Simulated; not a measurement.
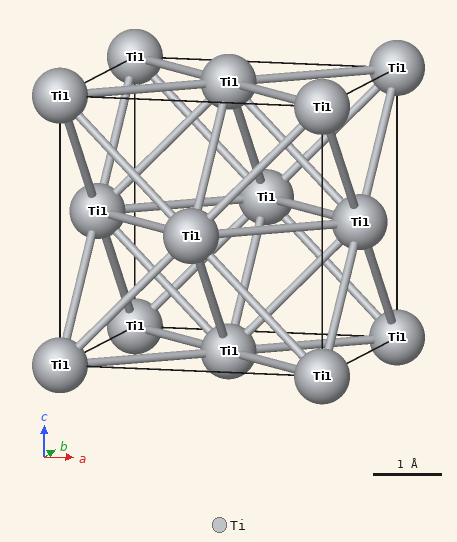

**Figure 1.** The structure as given in the input (ball-and-stick view of the cell 4 times as large as that of the calculation, set on its symmetry axes, seen slightly off an axis; atoms are numbered from 1 in the order of the input). Near neighbours in the crystal (not all of them lie inside the picture): Ti has 12 Ti at 2.87 Å.

# What a change does: single-point calculation on Ti

System: Ti (1 atom in the cell).
Method of run A: DFT LDA, scalar-relativistic, plane waves, PAW, PAW set soft_1, no spin polarisation.

The structure derives from an entry of the Crystallography Open Database. Text and figures count atoms from 1; the logs count them from 0 in places.

## Input file, run A
```yaml
crystal:
  lattice:
    - [0.0, 2.0268463575, 2.0268463575]
    - [2.0268463575, 0.0, 2.0268463575]
    - [2.0268463575, 2.0268463575, 0.0]
  atoms:
    - { symbol: Ti, position: [0.0, 0.0, 0.0] }
basis:
  ecutwfc: 520.0
kpoints:
  mp_grid: { grid: [22, 22, 22] }
hamiltonian:
  xc: lda
  pseudopotentials: { kind: paw, paw: { folder: soft_1 } }
scf:
  occupations: { method: gaussian, width: 0.15 }
output:
  forces: true
  stress: true
  eigenvalues: true
```

Launched with:
```bash
dft run input.yaml --threads 1 --pin off --max-ram 2048MiB --backend cpu --events-out ev --progress --plain --runs-dir out
```

Hardware: 1 thread of AMD EPYC (Zen 5), 64 GiB of memory available, shared host.

## Output, shortened to warnings, some set-up lines, iterations and results (run A)
```
Warning: [file] the record states the generating functional pbe (its physics header spells it `PBE`), which answers neither for hamiltonian.xc's functional nor for the lda family's — results may be inconsistent (PPs are generated against a specific XC)
Basis set: ecut = 520 eV, 459 PW (Γ)
Symmetry: 48 space group operations
k-points: 328 of 10648
Initial density: superposition of atomic densities (chi_scale 0.1, normalization cell)
[...]
SCF iter   1: F=—  HF=-2450.448908 eV  |F-HF|=—  |Δ(HF+E_count)|=         —  Δρ=5.84e-2  dr2=5.64e-1  ethr=3.10e-3  ⟨swp⟩=4.4  Hψ=17340  notcnv=0
SCF iter   2: F=—  HF=-2450.274066 eV  |F-HF|=—  |Δ(HF+E_count)|=   1.75e-1  Δρ=1.78e-2  dr2=3.26e-2  ethr=3.10e-3  ⟨swp⟩=2.9  Hψ=9123  notcnv=0  defer=8
SCF iter   3: F=—  HF=-2450.259510 eV  |F-HF|=—  |Δ(HF+E_count)|=   1.46e-2  Δρ=5.22e-3  dr2=1.97e-3  ethr=2.72e-4  ⟨swp⟩=2.0  Hψ=5971  notcnv=0  defer=8
SCF iter   4: F=—  HF=-2450.258548 eV  |F-HF|=—  |Δ(HF+E_count)|=   9.63e-4  Δρ=6.53e-4  dr2=4.71e-5  ethr=1.64e-5  ⟨swp⟩=2.0  Hψ=5045  notcnv=0  defer=8
SCF iter   5: F=—  HF=-2450.258535 eV  |F-HF|=—  |Δ(HF+E_count)|=   1.31e-5  Δρ=6.35e-5  dr2=5.50e-7  ethr=3.92e-7  ⟨swp⟩=2.4  Hψ=5140  notcnv=0  defer=8
SCF iter   6: F=-2450.258534 eV  HF=-2450.258534 eV  |F-HF|=1.82e-9  |Δ(HF+E_count)|=   1.67e-7  Δρ=3.11e-6  dr2=1.47e-9  ethr=8.33e-10  ⟨swp⟩=5.1  Hψ=15432  notcnv=0
SCF 1 converged in 6 iterations: F = -2450.258534 eV  dr2 = 1.47e-9
SCF converged after 6 iterations
Free energy (F): -2450.258534 eV
Harris-Foulkes:  -2450.258534 eV  (|F-HF|=1.82e-9)
Internal energy: -2450.239596 eV  (E = F + TS)
E sigma→0 (E₀):  -2450.249065 eV
Entropy (-TS):   -0.018938 eV (-18.938 meV/atom)
Fermi energy:    13.533993 eV
--- Per-component energies (eV) ---
  E_band       = -150.651426
  E_kinetic    = 282.050206
  E_local      = -854.138680  (includes V_loc(G=0)·N_el)
  E_nonlocal   = 65.050747
  E_hartree    = 338.424057
  E_xc         = -115.249121
  E_vxc        = -145.197939  (∫ρ·V_xc dr)
  E_paw        = -994.076111  (= ΣΔE_a)
  E_vpaw       = -175.265199  (= ΣTr[D̂ρ^β])
  E_aug_tail   = -0.000029  (compensation charges beyond the density's cutoff)
  E_ewald      = -1172.626615
  E_core_change = 0.325951  (= ΣΔE_core)
  E_smearing   = -0.018938  (= −TS)
  E_closure    = 0.000000  (closes the sum)
  Σ components = -2450.258534   (vs F -2450.258534, Δ=0.00e0)
--- Forces (eV/Å), atoms counted from 1 ---
  atom   1  Ti    -0.00000000     0.00000000     0.00000000
  max |Σ_I F_I| component: 9.04e-32 eV/Å
--- Stress (GPa, compression-positive) ---
       -4.380242      -0.000000      -0.000000
        0.000000      -4.380242      -0.000000
        0.000000      -0.000000      -4.380242
  P = ⅓ Tr σ = -4.3802 GPa (-43.802 kbar)
```

The input of run B differs as follows (lines with − go, lines with + come):
```diff
-    - [0.0, 2.0268463575, 2.0268463575]
-    - [2.0268463575, 0.0, 2.0268463575]
-    - [2.0268463575, 2.0268463575, 0.0]
+    - [0.0, 2.2173159675, 1.7587750254]
+    - [2.2173159675, 0.0, 1.7587750254]
+    - [2.2173159675, 2.2173159675, 0.0]
+  ecutrho_ratio: 6
```

What does this change do to the results?

With the same functional and potentials, run B lies 61.5 meV per atom higher (other lines of the input change too). The pressure goes from −4.38 to −8.66 GPa. The volume per atom goes from 16.65 to 17.29 Å³. The number of SCF iterations is the same. The irreducible k-points go from 328 to 834. The plane waves at Γ go from 459 to 471.

## Output, shortened to warnings, some set-up lines, iterations and results (run B)
```
Warning: [file] the record states the generating functional pbe (its physics header spells it `PBE`), which answers neither for hamiltonian.xc's functional nor for the lda family's — results may be inconsistent (PPs are generated against a specific XC)
Basis set: ecut = 520 eV, 471 PW (Γ)
Symmetry: 16 space group operations
k-points: 834 of 10648
Initial density: superposition of atomic densities (chi_scale 0.1, normalization cell)
[...]
SCF iter   1: F=—  HF=-2450.387174 eV  |F-HF|=—  |Δ(HF+E_count)|=         —  Δρ=5.70e-2  dr2=5.88e-1  ethr=3.10e-3  ⟨swp⟩=4.5  Hψ=44347  notcnv=0
SCF iter   2: F=—  HF=-2450.218448 eV  |F-HF|=—  |Δ(HF+E_count)|=   1.69e-1  Δρ=1.95e-2  dr2=4.86e-2  ethr=3.10e-3  ⟨swp⟩=2.9  Hψ=23067  notcnv=0  defer=26
SCF iter   3: F=—  HF=-2450.198114 eV  |F-HF|=—  |Δ(HF+E_count)|=   2.03e-2  Δρ=3.48e-3  dr2=1.28e-3  ethr=4.05e-4  ⟨swp⟩=2.1  Hψ=15096  notcnv=0  defer=26
SCF iter   4: F=—  HF=-2450.197091 eV  |F-HF|=—  |Δ(HF+E_count)|=   1.02e-3  Δρ=6.03e-4  dr2=4.63e-5  ethr=1.06e-5  ⟨swp⟩=2.0  Hψ=13005  notcnv=0  defer=26
SCF iter   5: F=—  HF=-2450.197076 eV  |F-HF|=—  |Δ(HF+E_count)|=   1.44e-5  Δρ=7.09e-5  dr2=6.72e-7  ethr=3.86e-7  ⟨swp⟩=2.1  Hψ=12562  notcnv=0  defer=26
SCF iter   6: F=-2450.197076 eV  HF=-2450.197076 eV  |F-HF|=2.10e-9  |Δ(HF+E_count)|=   2.37e-7  Δρ=3.50e-6  dr2=1.43e-9  ethr=8.33e-10  ⟨swp⟩=5.1  Hψ=39807  notcnv=0
SCF 1 converged in 6 iterations: F = -2450.197076 eV  dr2 = 1.43e-9
SCF converged after 6 iterations
Free energy (F): -2450.197076 eV
Harris-Foulkes:  -2450.197076 eV  (|F-HF|=2.10e-9)
Internal energy: -2450.170004 eV  (E = F + TS)
E sigma→0 (E₀):  -2450.183540 eV
Entropy (-TS):   -0.027072 eV (-27.072 meV/atom)
Fermi energy:    12.826560 eV
--- Per-component energies (eV) ---
  E_band       = -157.997019
  E_kinetic    = 281.122271
  E_local      = -875.443506  (includes V_loc(G=0)·N_el)
  E_nonlocal   = 65.016848
  E_hartree    = 345.502429
  E_xc         = -114.856405
  E_vxc        = -144.684061  (∫ρ·V_xc dr)
  E_paw        = -993.943682  (= ΣΔE_a)
  E_vpaw       = -175.014762  (= ΣTr[D̂ρ^β])
  E_aug_tail   = -0.000007  (compensation charges beyond the density's cutoff)
  E_ewald      = -1157.893903
  E_core_change = 0.325951  (= ΣΔE_core)
  E_smearing   = -0.027072  (= −TS)
  E_closure    = 0.000000  (closes the sum)
  Σ components = -2450.197076   (vs F -2450.197076, Δ=0.00e0)
--- Forces (eV/Å), atoms counted from 1 ---
  atom   1  Ti     0.00000000     0.00000000     0.00000000
  max |Σ_I F_I| component: 1.97e-31 eV/Å
--- Stress (GPa, compression-positive) ---
       -9.299543       0.000000       0.000000
        0.000000      -9.299543       0.000000
        0.000000       0.000000      -7.384486
  P = ⅓ Tr σ = -8.6612 GPa (-86.612 kbar)
```

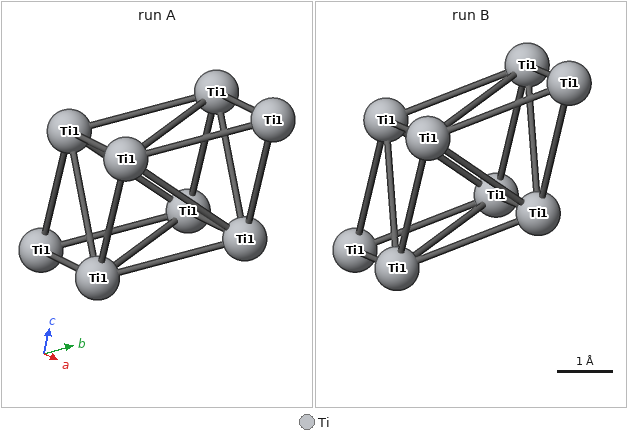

**Figure 2.** The two input geometries at one scale (ball-and-stick view of the cell of the calculation, seen slightly off an axis). The atoms keep their places relative to the cell (all moves are under 0.005 Å). Cell: a = b 2.866 → 2.830 Å (−1.3 %), c 2.866 → 3.136 Å (+9.4 %), α 60.0° → 56.4°, β 60.0° → 56.4°, γ 60.0° → 67.3°. Volume +3.8 %. Among the contacts that change: Ti1–Ti1 2.866 → 3.136 Å.

## The two runs side by side

| quantity | run A | run B |
| --- | --- | --- |
| outcome | converged | converged |
| free energy per atom (eV) | −2450.2585 | −2450.1971 |
| energy per atom, smearing taken to zero (eV) | −2450.2491 | −2450.1835 |
| gap on the mesh (eV) | 0.00 | 0.00 |
| pressure (GPa) | −4.38 | −8.66 |
| volume per atom (Å³) | 16.65 | 17.29 |
| largest force (eV/Å) | 0.000 | 0.000 |
| SCF iterations | 6 | 6 |
| irreducible k-points | 328 | 834 |
| plane waves at Γ | 459 | 471 |
| wall time (shared host) | 1.5 s | 4.2 s |

For both runs: Warnings: the PAW datasets were made with another functional. For run B: The cell is under a tension of 8.7 GPa at this level, so it is not at its equilibrium volume.
